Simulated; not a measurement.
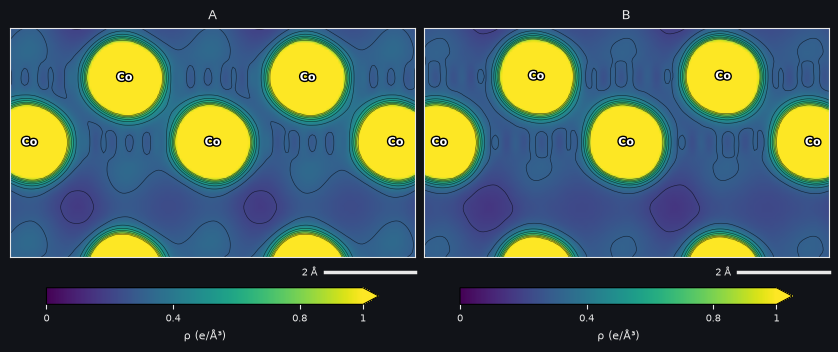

Co. The valence pseudo-density of two cells that differ in size, on the (110) plane of each (indices in the axes of the calculation cell), at one length scale and on one colour scale: B has 11.3 Å³ an atom and A 10.7.

Method: Kohn-Sham DFT of a periodic cell, HSE06, built-in PAW.

The larger cell:

```
Co
1.0
     2.52010    0.00000    0.00000
    -1.26005    2.18247    0.00000
     0.00000    0.00000    4.11676
Co
2
Cartesian
  0.0000 1.4550 3.0470
  1.2601 0.7275 1.0698
```

The smaller cell: a = 2.471 Å, b = 2.471 Å, c = 4.036 Å, α = 90.00°, β = 90.00°, γ = 120.00°.

> What changes from the larger cell to the smaller?

From the larger cell to the smaller, the shortest Co–Co contact goes from 2.45 to 2.41 Å, and the density at its midpoint from 0.35 to 0.38 e/Å³; the pressure goes from 10 to 13 GPa; the largest moment (Co) goes from 2.1 to 2.0 μB.

Run times: of two timed runs behind this (HSE06 single point; inputs of 2 atoms), the shorter took 54 s of wall time and the longer 57 s, on one NVIDIA H100 GPU, with 2 threads of AMD EPYC 7R13 (Zen 3). The hosts were shared, so the times are rough. The program was a development build.
